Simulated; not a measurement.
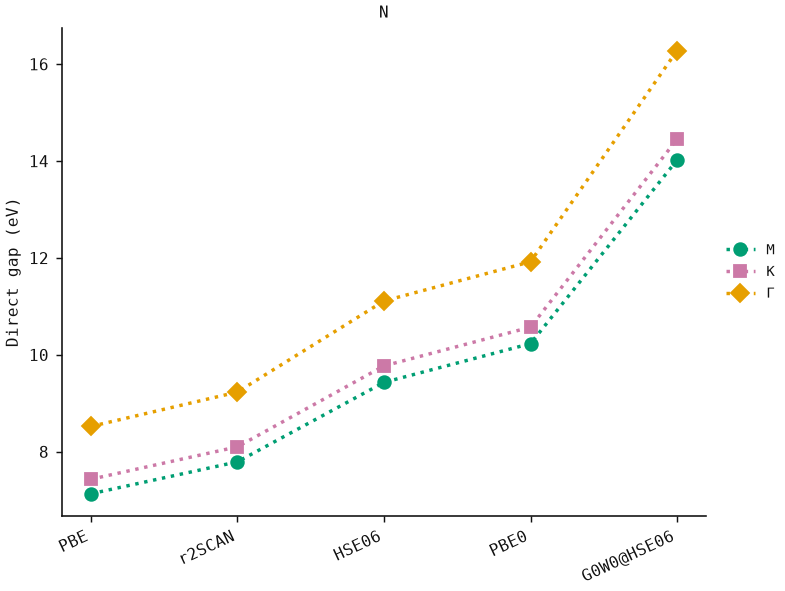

Direct gap at each named k point, by several methods on one cell of N, space group P6_3/mmc (No. 194), 4 atoms in the cell, relaxed with r2SCAN+rVV10; a = 3.580 Å, c = 7.642 Å (hexagonal axes). All runs are without spin-orbit coupling and carry no moments. The smallest gap is indirect or lies off these points.

```csv
method,program,M (eV),K (eV),Γ (eV)
PBE,unnamed code,7.13,7.43,8.52
r2SCAN,unnamed code,7.79,8.10,9.23
HSE06,unnamed code,9.43,9.77,11.11
PBE0,unnamed code,10.23,10.57,11.92
G0W0@HSE06,unnamed code,14.02,14.45,16.28
```

Question: One method is left out: G0W0@r2SCAN. Predict its row. It was run as: r2SCAN, built-in PAW set, 6×6×2 k mesh, 500 eV cutoff, fixed occupations, G0W0 with empty bands 319, screening cutoff 140 eV and frequency treatment contour deformation.

Answer: It starts from r2SCAN, whose row gives 7.79 eV at M. G0W0@r2SCAN gives 13.77 eV at M, 14.18 eV at K and 15.85 eV at Γ, which is +5.98 eV from r2SCAN at M.

Question: Does G0W0@r2SCAN open these direct gaps by one amount over r2SCAN?

Answer: The shifts are +5.98 eV at M, +6.08 eV at K and +6.62 eV at Γ, and at points that aren't plotted +6.16 eV (L) and +6.27 eV (H): over the named points that both runs hold, a spread of 0.64 eV on a mean of 6.22 eV, so one shift doesn't describe them.

Question: How do the methods rank at M?

Answer: From low to high: PBE 7.13, r2SCAN 7.79, HSE06 9.43, PBE0 10.23, G0W0@r2SCAN 13.77, G0W0@HSE06 14.02 eV.

Settings. PBE: built-in PAW set, 12×12×4 k mesh, 420 eV cutoff, Fermi-Dirac smearing of 0.02 eV. r2SCAN: built-in PAW set, 12×12×4 k mesh, 500 eV cutoff, fixed occupations. HSE06: built-in PAW set, 6×6×2 k mesh, 420 eV cutoff, fixed occupations. PBE0: built-in PAW set, 6×6×2 k mesh, 420 eV cutoff, fixed occupations. G0W0@HSE06: HSE06, built-in PAW set, 6×6×2 k mesh, 420 eV cutoff, fixed occupations, G0W0 with empty bands 319, screening cutoff 140 eV and frequency treatment contour deformation.

These are six of the 11 methods that were run on this cell. The cell comes from a database of computed structures, and whether it is the stable form of this composition wasn't checked. r2SCAN, HSE06, PBE0, G0W0@r2SCAN and G0W0@HSE06: the PAW data sets were made with another functional. LDA, GGA and most meta-GGA functionals understate gaps. HSE06 and PBE0: the k mesh is thin for exact exchange. G0W0@r2SCAN and G0W0@HSE06: the k mesh is thin for GW. Over all k points computed the smallest gap is 7.08 eV in PBE, 7.74 eV in r2SCAN, 9.37 eV in HSE06, 10.17 eV in PBE0, 13.71 eV in G0W0@r2SCAN and 13.95 eV in G0W0@HSE06, from the valence top at a point off the named ones to the conduction bottom at M. The GW values are at finite bands, cutoffs and mesh, short of the basis limit.

Time and hardware: 6 timed runs behind this (inputs of 4 atoms) took 1.4 s to 5.6 min of wall time each (median 35 s), on 2 to 4 threads of various Arm Neoverse and Intel Xeon processors. Among them: PBE single point, 1.4 s on 4 threads; r2SCAN single point, 2.6 s on 4 threads; HSE06 single point, 35 s on 4 threads; PBE0 single point, 36 s on 2 threads. Launch command of the longest: `dft run input.yaml --threads 2 --pin off --max-ram 3686MiB --backend cpu --events-out ev --progress --plain --runs-dir out`. Each time covers all that its run computed. The hosts were shared with other jobs. The program was a development build.
